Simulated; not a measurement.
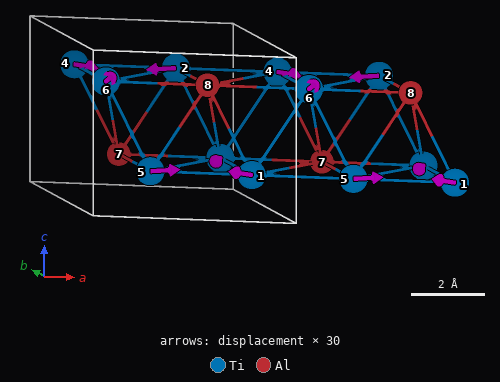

This is a relaxation of crystalline Ti3Al (set up in P6_3/mmc). The starting structure is drawn; purple arrows show the displacements (the part carried along by the change of the cell is left out), 30 times their true length.

A ball-and-stick model of the cell of the calculation, repeated 2 × 1 × 1 with one cell outlined, seen slightly off an axis.

Level of theory: DFT PBE, scalar-relativistic, plane waves, PAW.

Input file:
```yaml
crystal:
  lattice:
    - [5.7639998149, 0.0, 0.0]
    - [-2.8819999075, 4.9917702671, 0.0]
    - [0.0, 0.0, 4.664]
  atoms:
    - { symbol: Ti, position: [0.8333, 0.1667, 0.25] }
    - { symbol: Ti, position: [0.6666, 0.8333, 0.75] }
    - { symbol: Ti, position: [0.8333, 0.6666, 0.25] }
    - { symbol: Ti, position: [0.1667, 0.8333, 0.75] }
    - { symbol: Ti, position: [0.3334, 0.1667, 0.25] }
    - { symbol: Ti, position: [0.1667, 0.3334, 0.75] }
    - { symbol: Al, position: [0.3333333333, 0.6666666667, 0.25] }
    - { symbol: Al, position: [0.6666666667, 0.3333333333, 0.75] }
basis:
  ecutwfc: 420
kpoints:
  mp_grid: { grid: [6, 6, 8] }
hamiltonian:
  xc: pbe
scf:
  occupations: { method: gaussian, width: 0.1 }
output:
  forces: true
  stress: true
  eigenvalues: true
relax:
  adjacent_minimum: "off"
  f_tol: 0.005
  max_steps: 80
  cell: { stress_tol: 0.05 }
```

Launched with:
```bash
dft run input.yaml --threads 4 --pin off --max-ram 10240MiB --backend cpu --events-out ev --progress --plain --runs-dir out
```

> What did the optimiser do to the structure, and how much energy did it gain?

The largest moves relative to the cell, 0.031 Å, are those of Ti1, Ti2, Ti3, Ti4, Ti5 and Ti6. Ti5 goes along [2 1 0]. Al stays in place. The volume changes by −0.5 %, with a = b 5.764 → 5.755 Å (−0.2 %), c 4.664 → 4.654 Å (−0.2 %). Some distances before and after: Ti1–Ti3 2.881 → 2.824 Å, Ti1–Ti3 (another image) 2.883 → 2.932 Å, Ti1–Al8 2.865 → 2.841 Å, Ti1–Ti2 2.865 → 2.877 Å. The space group stays P6_3/mmc (No. 194). After 3 accepted moves (4 points after the start) the energy has fallen by 4.3 meV per atom. The largest force component goes from 0.36 to 0.0011 eV/Å. Pressure: −0.43 GPa at the start and 0.02 GPa at the end. The SCF was repeated once at an unchanged geometry on a basis and grid sized afresh for the cell, which shifted the energy by less than 0.05 meV per atom at most.

A run of the PBE cell relaxation behind this (8 atoms in its input) took 37 s of wall time on 4 threads of Arm Neoverse V1, with a peak memory of 0.68 GiB. The host was shared, and the program was a development build.
